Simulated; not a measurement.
Geometry relaxation, with input and output: EuNbO3 (part 1 of 2)

EuNbO3 (Pm-3m, 5 atoms in the cell), computed with DFT, PBE, plane waves, PAW, spin-polarised.

The structure derives from an entry of the Crystallography Open Database. Figures and captions count atoms from 1; the log counts them from 0 in places.

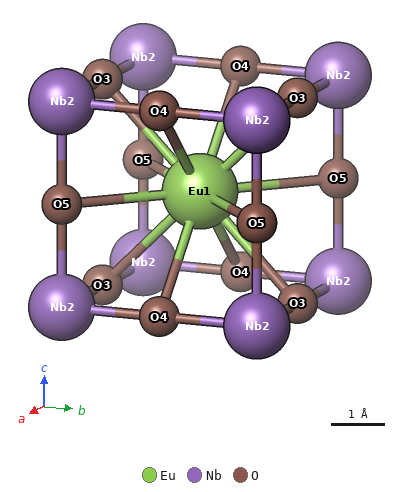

Figure 1. The starting structure (ball-and-stick view of the cell of the calculation, seen slightly off an axis; atoms are numbered from 1 in the order of the input). An atom can appear more than once, as a periodic image.

**Key numbers**

| quantity | value |
| --- | --- |
| outcome | converged |
| space group (tolerance 0.01 Å) | Pm-3m (221) |
| electrons treated | 48 |
| free energy | −15027.5241 eV |
| Fermi energy | 14.968 eV |
| gap on the k-point mesh | none (metallic) |
| net moment of the cell | −6.96 μB |
| integrated absolute moment | 7.04 μB |
| pressure | 0.00 GPa |
| final volume | 66.69 Å³ |
| largest force (length of the vector) at the end | under 0.001 eV/Å |
| final cell | a = 4.055 Å, b = 4.055 Å, c = 4.055 Å, α = 90.00°, β = 90.00°, γ = 90.00° |
| hardware | 8 threads of AMD EPYC (Zen 2), 64 GiB of memory available, shared host |
| wall time | 15 s (CPU time 1.8 min) |
| peak memory | 0.74 GiB |

**Input**
```yaml
crystal:
  lattice:
    - [4.04091151, 0.0, 0.0]
    - [0.0, 4.04091151, 0.0]
    - [0.0, 0.0, 4.04091151]
  atoms:
    - { symbol: Eu, position: [0.5, 0.5, 0.5], spin: -0.5 }
    - { symbol: Nb, position: [0.0, 0.0, 0.0], spin: -0.5 }
    - { symbol: O, position: [0.5, 0.0, 0.0], spin: 2.0 }
    - { symbol: O, position: [0.0, 0.5, 0.0], spin: -0.5 }
    - { symbol: O, position: [0.0, 0.0, 0.5], spin: -0.5 }
basis:
  ecutwfc: 420
kpoints:
  mp_grid: { grid: [8, 8, 8] }
hamiltonian:
  xc: pbe
scf:
  occupations: { method: gaussian, width: 0.05 }
  lower_state_search: "off"
output:
  forces: true
  eigenvalues: true
  stress: true
magnetization:
  spin_polarized: true
relax:
  adjacent_minimum: "off"
  f_tol: 0.005
  max_steps: 80
  cell: { stress_tol: 0.05 }
```

Launch command:
```bash
dft run input.yaml --threads 8 --pin off --max-ram 14336MiB --backend cpu --events-out ev --progress --plain --runs-dir out
```

**Output**
```
Engine: dft, x86_64-unknown-linux-gnu
Pseudopotentials: kind: paw
Pseudopotential: Eu, paw, valence charge 17, recommended cutoff 420 eV (normal), Eu.paw
Pseudopotential: Nb, paw, valence charge 13, recommended cutoff 420 eV (normal), Nb.paw
Pseudopotential: O, paw, valence charge 6, recommended cutoff 420 eV (normal), O.paw
Functional definition: PBE
  parameter kappa = 0.804
  parameter beta = 0.06672455060314922
  exchange = pbe_x(kappa = kappa, mu = beta*pi^2/3)
  correlation = pbe_c(beta = beta)
Crystal: 5 atoms, lattice volume = 65.984 Å³
Basis set: ecut = 420 eV, 1309 PW (Γ), exchange–correlation on 60×60×60 points (8 copies of the dense FFT grid, shifted against one another)
Bands: 32, of which v1, the nominal top of the filled ones, is band 24 counted from 1 (23 counted from 0)
Symmetry: 16 space group operations
Space group: P4/mmm (ITA 123), of the structure as read, at distance tolerance 4.0e-5 Å
Magnetic group: BNS 123.339 (UNI 999), of the structure as read, at distance tolerance 4.0e-5 Å
k-points: 75 of 512
Non-local potential: Eu, projectors of the file, l = 0: 3, l = 1: 2, l = 2: 2, l = 3: 3
Non-local potential: Nb, projectors of the file, l = 0: 3, l = 1: 2, l = 2: 2, l = 3: 1
Non-local potential: O, projectors of the file, l = 0: 2, l = 1: 2, l = 2: 1
PAW form: soft (Blöchl's): semilocal exchange-correlation on the pseudo side does not see the compensation charge
PAW one-centre angular grid: Eu, 590 points (default); XC on 64 Gauss nodes
PAW one-centre angular grid: Nb, 590 points (default); XC on 64 Gauss nodes
PAW one-centre angular grid: O, 110 points (default); XC on 64 Gauss nodes
Initial density: superposition of atomic densities (chi_scale 0.1, normalization cell, long waves kept (reshape's long-wave potential 0.01 eV rms))
Starting moments: Σ|m| = 4 μB on 5 of 5 sites
Starting magnetic order: compensated ferrimagnet; no operation exchanges its spin sublattices
Initial wavefunctions: pseudopotential atomic-orbital guess
Functional: x = pbe(κ = 0.804, μ = 0.2195149727645171), c = pbe(β = 0.06672455060314922)
SCF iter   1: F=—  HF=-15021.825207 eV  |F-HF|=—  |Δ(HF+E_count)|=         —  Δρ=3.35e-1 (↑3.35e-1 ↓9.99e-2)  dr2=1.07e2  dr2_m=2.03e1  M=-3.356 μB ∫|m|=3.979 μB  β_m=0.30  ethr=3.10e-3  ⟨swp⟩=5.7  Hψ=17628  notcnv=0
preconditioner: auto → Kerker (q_TF=auto, 2.587 Å⁻¹)  [metal: Δε(μ)=0.000 eV  Ē_g=11.127 eV  σ=0.050 eV  W_gap=0.00  n_scr=18 (ndim 8)  ℏωp=28.2 eV  f_vac=0.000  D(μ)=42.27/eV (n_scr^D=1356)]
spin=Collinear: Kerker preconditioning applied to the charge; magnetization (m = ρ↑ − ρ↓) channel mixes plain (no charge-response kernel on spin).
SCF iter   2: F=—  HF=-15049.992174 eV  |F-HF|=—  |Δ(HF+E_count)|=    2.82e1  Δρ=5.70e-1 (↑5.70e-1 ↓4.48e-1)  dr2=6.96e2  dr2_m=2.46e0  M=0.250 μB ∫|m|=2.332 μB  β_m=0.30  ethr=3.10e-3  ⟨swp⟩=4.1  Hψ=13405  notcnv=0  defer=64
SCF iter   3: F=—  HF=-15021.449547 eV  |F-HF|=—  |Δ(HF+E_count)|=    2.85e1  Δρ=3.52e-1 (↑3.16e-1 ↓3.52e-1)  dr2=3.79e0  dr2_m=6.67e1  M=-6.512 μB ∫|m|=6.949 μB  β_m=0.30  ethr=3.10e-3  ⟨swp⟩=4.0  Hψ=13104  notcnv=0  defer=292
SCF iter   4: F=—  HF=-15024.155758 eV  |F-HF|=—  |Δ(HF+E_count)|=    2.71e0  Δρ=2.69e-1 (↑2.36e-1 ↓2.69e-1)  dr2=1.51e0  dr2_m=3.84e1  M=-6.869 μB ∫|m|=7.219 μB  β_m=0.30  ethr=3.10e-3  ⟨swp⟩=3.8  Hψ=9263  notcnv=0  defer=205
SCF iter   5: F=—  HF=-15025.790504 eV  |F-HF|=—  |Δ(HF+E_count)|=    1.63e0  Δρ=1.72e-1 (↑1.72e-1 ↓1.68e-1)  dr2=5.60e-1  dr2_m=1.73e1  M=-6.749 μB ∫|m|=7.064 μB  β_m=0.30  ethr=3.10e-3  ⟨swp⟩=3.0  Hψ=9657  notcnv=0  defer=334
SCF iter   6: F=—  HF=-15026.640567 eV  |F-HF|=—  |Δ(HF+E_count)|=   8.50e-1  Δρ=1.46e-1 (↑1.22e-1 ↓1.46e-1)  dr2=4.52e-1  dr2_m=1.08e1  M=-6.994 μB ∫|m|=7.226 μB  β_m=0.30  ethr=1.17e-3  ⟨swp⟩=2.9  Hψ=8606  notcnv=0  defer=336
SCF iter   7: F=—  HF=-15027.063387 eV  |F-HF|=—  |Δ(HF+E_count)|=   4.23e-1  Δρ=9.98e-2 (↑8.66e-2 ↓9.98e-2)  dr2=1.62e-1  dr2_m=5.25e0  M=-6.994 μB ∫|m|=7.186 μB  β_m=0.30  ethr=9.42e-4  ⟨swp⟩=3.7  Hψ=9537  notcnv=0  defer=374
Mixer restart at iter 7: flushing history
spin-set hold released at iteration 7 (site moments contracting): the magnetisation degrees of freedom join the quasi-Newton model from the next iteration; the mixer history was flushed
SCF iter   8: F=—  HF=-15027.276306 eV  |F-HF|=—  |Δ(HF+E_count)|=   2.13e-1  Δρ=6.46e-2 (↑6.12e-2 ↓6.46e-2)  dr2=2.30e-2  dr2_m=2.39e0  M=-6.970 μB ∫|m|=7.127 μB  β_m=0.60  ethr=3.37e-4  ⟨swp⟩=3.7  Hψ=9108  notcnv=0  defer=436
SCF iter   9: F=—  HF=-15027.568686 eV  |F-HF|=—  |Δ(HF+E_count)|=   2.92e-1  Δρ=2.08e-2 (↑5.73e-3 ↓2.08e-2)  dr2=1.63e-1  dr2_m=1.01e-1  M=-7.019 μB ∫|m|=7.103 μB  β_m=0.48  ethr=4.79e-5  ⟨swp⟩=3.5  Hψ=10028  notcnv=0  defer=482
SCF iter  10: F=—  HF=-15027.516525 eV  |F-HF|=—  |Δ(HF+E_count)|=   5.22e-2  Δρ=2.13e-3 (↑2.12e-3 ↓2.13e-3)  dr2=7.51e-4  dr2_m=2.54e-3  M=-6.973 μB ∫|m|=7.052 μB  β_m=0.74  ethr=4.79e-5  ⟨swp⟩=4.2  Hψ=10362  notcnv=0  defer=502
SCF iter  11: F=—  HF=-15027.517936 eV  |F-HF|=—  |Δ(HF+E_count)|=   1.41e-3  Δρ=1.23e-3 (↑1.06e-3 ↓1.23e-3)  dr2=4.07e-4  dr2_m=6.62e-4  M=-6.968 μB ∫|m|=7.043 μB  β_m=0.87  ethr=1.57e-6  ⟨swp⟩=2.1  Hψ=8848  notcnv=0  defer=511
SCF iter  12: F=—  HF=-15027.518444 eV  |F-HF|=—  |Δ(HF+E_count)|=   5.08e-4  Δρ=2.50e-4 (↑1.02e-4 ↓2.50e-4)  dr2=3.26e-5  dr2_m=1.30e-5  M=-6.967 μB ∫|m|=7.039 μB  β_m=0.82  ethr=8.49e-7  ⟨swp⟩=2.0  Hψ=8130  notcnv=0  defer=510
SCF iter  13: F=—  HF=-15027.519929 eV  |F-HF|=—  |Δ(HF+E_count)|=   1.48e-3  Δρ=1.25e-4 (↑6.46e-5 ↓1.25e-4)  dr2=1.21e-5  dr2_m=2.09e-6  M=-6.966 μB ∫|m|=7.038 μB  β_m=0.91  ethr=6.80e-8  ⟨swp⟩=2.0  Hψ=8198  notcnv=0  defer=510
SCF iter  14: F=—  HF=-15027.519935 eV  |F-HF|=—  |Δ(HF+E_count)|=   5.61e-6  Δρ=7.77e-5 (↑3.96e-5 ↓7.77e-5)  dr2=6.97e-6  dr2_m=5.25e-7  M=-6.966 μB ∫|m|=7.038 μB  β_m=0.94  ethr=2.53e-8  ⟨swp⟩=2.1  Hψ=6817  notcnv=0  defer=510
SCF iter  15: F=—  HF=-15027.519936 eV  |F-HF|=—  |Δ(HF+E_count)|=   8.09e-7  Δρ=1.95e-5 (↑1.41e-5 ↓1.95e-5)  dr2=4.88e-7  dr2_m=6.78e-8  M=-6.965 μB ∫|m|=7.037 μB  β_m=0.97  ethr=1.45e-8  ⟨swp⟩=2.2  Hψ=7275  notcnv=0  defer=510
SCF iter  16: F=—  HF=-15027.519936 eV  |F-HF|=—  |Δ(HF+E_count)|=   2.99e-7  Δρ=1.73e-5 (↑1.08e-5 ↓1.73e-5)  dr2=3.56e-7  dr2_m=4.40e-8  M=-6.965 μB ∫|m|=7.036 μB  β_m=0.91  ethr=1.02e-9  ⟨swp⟩=2.0  Hψ=7201  notcnv=0  defer=510
SCF iter  17: F=-15027.519936 eV  HF=-15027.519936 eV  |F-HF|=7.75e-8  |Δ(HF+E_count)|=  7.82e-11  Δρ=8.30e-6 (↑3.90e-6 ↓8.30e-6)  dr2=7.45e-8  dr2_m=8.71e-9  M=-6.965 μB ∫|m|=7.036 μB  ethr=2.08e-10  ⟨swp⟩=9.4  Hψ=24099  notcnv=0
SCF 1 converged in 17 iterations: F = -15027.519936 eV  dr2 = 7.45e-8
  greatest PAW one-centre occupation: 0.999 electrons in one spin orbital (limit 2), on the Eu atom at site 0 (counted from 0), in its partial waves of l = 0
relax step   1: F+E_penalty+E_count = -15027.51993584 eV  Δ(F+E_penalty+E_count) = +0.000e0 eV  max|allowed force component| = 7.849e-30 eV/Å  Δτ_max = 0.0000 Å  P = +1.918 GPa  Ω = 65.984 Å³  (17 SCF iters, dr2 threshold 1.00e-7 eV, accepted)
Crystal: 5 atoms, lattice volume = 66.840 Å³
Initial density: handed on by an earlier stage of this run
Starting moments: Σ|m| = 4 μB on 5 of 5 sites; this step starts from the density that it was given
Initial wavefunctions: those handed on with the density
iter 1 solved again at ethr=3.40e-6 eV; its pass at ethr=3.10e-3 eV (dr2=1.63e-3 eV) is discarded
SCF iter   1: F=—  HF=-15027.518640 eV  |F-HF|=—  |Δ(HF+E_count)|=         —  Δρ=3.03e-3 (↑2.86e-3 ↓3.03e-3)  dr2=1.46e-3  dr2_m=4.90e-3  M=-6.966 μB ∫|m|=7.040 μB  β_m=0.30  ethr=3.40e-6  ⟨swp⟩=1.7  Hψ=25718  notcnv=0
preconditioner: auto → Kerker (q_TF=auto, 2.582 Å⁻¹)  [metal: Δε(μ)=0.036 eV  Ē_g=12.051 eV  σ=0.050 eV  W_gap=0.36  n_scr=18 (ndim 8)  ℏωp=28.0 eV  f_vac=0.003  D(μ)=2.22/eV (n_scr^D=18)]
spin=Collinear: Kerker preconditioning applied to the charge; magnetization (m = ρ↑ − ρ↓) channel mixes plain (no charge-response kernel on spin).
SCF iter   2: F=—  HF=-15027.519486 eV  |F-HF|=—  |Δ(HF+E_count)|=   8.46e-4  Δρ=2.14e-3 (↑2.03e-3 ↓2.14e-3)  dr2=4.67e-4  dr2_m=2.54e-3  M=-6.966 μB ∫|m|=7.039 μB  β_m=0.62  ethr=3.04e-6  ⟨swp⟩=2.6  Hψ=6997  notcnv=0
SCF iter   3: F=—  HF=-15027.520601 eV  |F-HF|=—  |Δ(HF+E_count)|=   1.12e-3  Δρ=3.14e-4 (↑2.95e-4 ↓3.14e-4)  dr2=9.24e-5  dr2_m=3.38e-5  M=-6.964 μB ∫|m|=7.037 μB  β_m=0.60  ethr=9.74e-7  ⟨swp⟩=2.0  Hψ=7823  notcnv=0
SCF iter   4: F=—  HF=-15027.520602 eV  |F-HF|=—  |Δ(HF+E_count)|=   1.10e-6  Δρ=5.02e-5 (↑5.02e-5 ↓4.70e-5)  dr2=4.06e-6  dr2_m=4.01e-7  M=-6.964 μB ∫|m|=7.036 μB  β_m=0.78  ethr=1.93e-7  ⟨swp⟩=2.0  Hψ=6703  notcnv=0
SCF iter   5: F=—  HF=-15027.520606 eV  |F-HF|=—  |Δ(HF+E_count)|=   3.92e-6  Δρ=7.88e-5 (↑1.75e-5 ↓7.88e-5)  dr2=4.37e-6  dr2_m=9.60e-7  M=-6.964 μB ∫|m|=7.036 μB  β_m=0.78  ethr=8.47e-9  ⟨swp⟩=2.3  Hψ=7098  notcnv=0
SCF iter   6: F=—  HF=-15027.520606 eV  |F-HF|=—  |Δ(HF+E_count)|=   7.97e-8  Δρ=3.45e-5 (↑1.05e-5 ↓3.45e-5)  dr2=1.13e-6  dr2_m=1.80e-7  M=-6.964 μB ∫|m|=7.037 μB  β_m=0.80  ethr=8.47e-9  ⟨swp⟩=2.0  Hψ=7229  notcnv=0
SCF iter   7: F=-15027.520606 eV  HF=-15027.520606 eV  |F-HF|=7.08e-8  |Δ(HF+E_count)|=   1.52e-7  Δρ=1.12e-5 (↑4.72e-6 ↓1.12e-5)  dr2=1.57e-7  dr2_m=1.81e-8  M=-6.964 μB ∫|m|=7.036 μB  ethr=1.04e-9  ⟨swp⟩=6.2  Hψ=18506  notcnv=0
the starting moments, 4 μB in size (5 sites), cancel, and the state that the SCF closed on does not: its net magnetisation is 7.0e0 μB in size, over 0.1 of its absolute magnetisation of 7.0e0 μB.
SCF 2 converged in 7 iterations: F = -15027.520606 eV  dr2 = 1.57e-7
relax step   2: F+E_penalty+E_count = -15027.52060604 eV  Δ(F+E_penalty+E_count) = -6.702e-4 eV  max|allowed force component| = 4.891e-30 eV/Å  Δτ_max = 0.0000 Å  P = -0.479 GPa  Ω = 66.840 Å³  energy of the carried Pulay correction = -3.105e-3 eV  (7 SCF iters, dr2 threshold 5.00e-7 eV, accepted)
Crystal: 5 atoms, lattice volume = 66.667 Å³
iter 1 solved again at ethr=1.40e-7 eV; its pass at ethr=3.10e-3 eV (dr2=6.74e-5 eV) is discarded
SCF iter   1: F=—  HF=-15027.521415 eV  |F-HF|=—  |Δ(HF+E_count)|=         —  Δρ=6.16e-4 (↑5.74e-4 ↓6.16e-4)  dr2=5.61e-5  dr2_m=2.00e-4  M=-6.964 μB ∫|m|=7.036 μB  β_m=0.30  ethr=1.40e-7  ⟨swp⟩=2.1  Hψ=25539  notcnv=0
preconditioner: auto → Kerker (q_TF=auto, 2.583 Å⁻¹)  [metal: Δε(μ)=0.038 eV  Ē_g=12.067 eV  σ=0.050 eV  W_gap=0.38  n_scr=18 (ndim 8)  ℏωp=28.0 eV  f_vac=0.003  D(μ)=2.22/eV (n_scr^D=18)]
spin=Collinear: Kerker preconditioning applied to the charge; magnetization (m = ρ↑ − ρ↓) channel mixes plain (no charge-response kernel on spin).
SCF iter   2: F=—  HF=-15027.521449 eV  |F-HF|=—  |Δ(HF+E_count)|=   3.41e-5  Δρ=4.28e-4 (↑4.07e-4 ↓4.28e-4)  dr2=1.77e-5  dr2_m=1.02e-4  M=-6.964 μB ∫|m|=7.036 μB  β_m=0.62  ethr=1.17e-7  ⟨swp⟩=2.7  Hψ=6975  notcnv=0
SCF iter   3: F=—  HF=-15027.521494 eV  |F-HF|=—  |Δ(HF+E_count)|=   4.49e-5  Δρ=8.95e-5 (↑5.87e-5 ↓8.95e-5)  dr2=4.15e-6  dr2_m=2.47e-6  M=-6.964 μB ∫|m|=7.037 μB  β_m=0.60  ethr=3.69e-8  ⟨swp⟩=2.0  Hψ=7837  notcnv=0
SCF iter   4: F=—  HF=-15027.521494 eV  |F-HF|=—  |Δ(HF+E_count)|=   1.99e-7  Δρ=4.27e-5 (↑1.12e-5 ↓4.27e-5)  dr2=1.22e-6  dr2_m=2.85e-7  M=-6.964 μB ∫|m|=7.036 μB  β_m=0.48  ethr=8.65e-9  ⟨swp⟩=2.0  Hψ=7469  notcnv=0
SCF iter   5: F=-15027.521494 eV  HF=-15027.521494 eV  |F-HF|=5.30e-8  |Δ(HF+E_count)|=   1.95e-7  Δρ=8.63e-6 (↑8.33e-6 ↓8.63e-6)  dr2=1.12e-7  dr2_m=1.49e-8  M=-6.964 μB ∫|m|=7.036 μB  ethr=1.04e-9  ⟨swp⟩=5.8  Hψ=18837  notcnv=0
the starting moments, 4 μB in size (5 sites), cancel, and the state that the SCF closed on does not: its net magnetisation is 7.0e0 μB in size, over 0.1 of its absolute magnetisation of 7.0e0 μB.
SCF 3 converged in 5 iterations: F = -15027.521494 eV  dr2 = 1.12e-7
relax step   3: F+E_penalty+E_count = -15027.52149362 eV  Δ(F+E_penalty+E_count) = -8.876e-4 eV  max|allowed force component| = 2.524e-30 eV/Å  Δτ_max = 0.0000 Å  P = -0.007 GPa  Ω = 66.667 Å³  energy of the carried Pulay correction = -2.481e-3 eV  (5 SCF iters, dr2 threshold 5.00e-7 eV, accepted)
Initial wavefunctions: pseudopotential atomic-orbital guess (no wavefunctions were taken with the density)
iter 1 solved again at ethr=1.10e-7 eV; its pass at ethr=3.10e-3 eV (dr2=5.30e-5 eV) is discarded
SCF iter   1: F=—  HF=-15027.524119 eV  |F-HF|=—  |Δ(HF+E_count)|=         —  Δρ=4.36e-5 (↑4.32e-5 ↓4.36e-5)  dr2=8.97e-7  dr2_m=5.86e-8  M=-6.964 μB ∫|m|=7.036 μB  β_m=0.30  ethr=1.10e-7  ⟨swp⟩=3.6  Hψ=32660  notcnv=0
preconditioner: auto → Kerker (q_TF=auto, 2.583 Å⁻¹)  [metal: Δε(μ)=0.039 eV  Ē_g=12.066 eV  σ=0.050 eV  W_gap=0.39  n_scr=18 (ndim 8)  ℏωp=28.0 eV  f_vac=0.003  D(μ)=2.22/eV (n_scr^D=18)]
spin=Collinear: Kerker preconditioning applied to the charge; magnetization (m = ρ↑ − ρ↓) channel mixes plain (no charge-response kernel on spin).
SCF iter   2: F=—  HF=-15027.524119 eV  |F-HF|=—  |Δ(HF+E_count)|=   4.67e-7  Δρ=3.14e-5 (↑2.90e-5 ↓3.14e-5)  dr2=4.26e-7  dr2_m=4.49e-8  M=-6.964 μB ∫|m|=7.036 μB  β_m=0.57  ethr=1.87e-9  ⟨swp⟩=2.3  Hψ=7320  notcnv=0
SCF iter   3: F=—  HF=-15027.524120 eV  |F-HF|=—  |Δ(HF+E_count)|=   6.86e-7  Δρ=9.91e-6 (↑7.81e-6 ↓9.91e-6)  dr2=4.84e-8  dr2_m=9.16e-9  M=-6.964 μB ∫|m|=7.036 μB  β_m=0.54  ethr=8.87e-10  ⟨swp⟩=2.1  Hψ=7521  notcnv=0
SCF iter   4: F=—  HF=-15027.524120 eV  |F-HF|=—  |Δ(HF+E_count)|=   3.64e-8  Δρ=7.04e-6 (↑2.90e-6 ↓7.04e-6)  dr2=5.04e-8  dr2_m=5.57e-9  M=-6.964 μB ∫|m|=7.036 μB  β_m=0.45  ethr=1.01e-10  ⟨swp⟩=2.5  Hψ=7932  notcnv=0
SCF iter   5: F=—  HF=-15027.524120 eV  |F-HF|=—  |Δ(HF+E_count)|=   1.22e-9  Δρ=1.57e-6 (↑1.51e-6 ↓1.57e-6)  dr2=4.55e-9  dr2_m=3.09e-10  M=-6.964 μB ∫|m|=7.036 μB  β_m=0.73  ethr=1.01e-10  ⟨swp⟩=1.5  Hψ=5329  notcnv=0
SCF iter   6: F=—  HF=-15027.524120 eV  |F-HF|=—  |Δ(HF+E_count)|=   9.31e-9  Δρ=7.44e-7 (↑6.11e-7 ↓7.44e-7)  dr2=1.03e-9  dr2_m=3.93e-11  M=-6.964 μB ∫|m|=7.036 μB  β_m=0.79  ethr=9.49e-12  ⟨swp⟩=2.0  Hψ=8089  notcnv=0
SCF iter   7: F=—  HF=-15027.524120 eV  |F-HF|=—  |Δ(HF+E_count)|=  9.57e-10  Δρ=4.39e-7 (↑2.10e-7 ↓4.39e-7)  dr2=2.01e-10  dr2_m=2.48e-11  M=-6.964 μB ∫|m|=7.036 μB  β_m=0.90  ethr=2.14e-12  ⟨swp⟩=2.2  Hψ=7500  notcnv=0
SCF iter   8: F=—  HF=-15027.524120 eV  |F-HF|=—  |Δ(HF+E_count)|=  1.36e-10  Δρ=2.84e-7 (↑2.13e-7 ↓2.84e-7)  dr2=1.20e-10  dr2_m=4.97e-12  M=-6.964 μB ∫|m|=7.036 μB  β_m=0.81  ethr=1.00e-12  ⟨swp⟩=5.0  Hψ=16345  notcnv=0
SCF iter   9: F=-15027.524120 eV  HF=-15027.524120 eV  |F-HF|=0.00e0  |Δ(HF+E_count)|=  5.46e-12  Δρ=5.89e-8 (↑3.88e-8 ↓5.89e-8)  dr2=3.64e-12  dr2_m=8.53e-13  M=-6.964 μB ∫|m|=7.036 μB  ethr=1.00e-12  ⟨swp⟩=3.6  Hψ=16889  notcnv=0
the starting moments, 4 μB in size (5 sites), cancel, and the state that the SCF closed on does not: its net magnetisation is 7.0e0 μB in size, over 0.1 of its absolute magnetisation of 7.0e0 μB.
SCF 4 converged in 9 iterations: F = -15027.524120 eV  dr2 = 3.64e-12
```
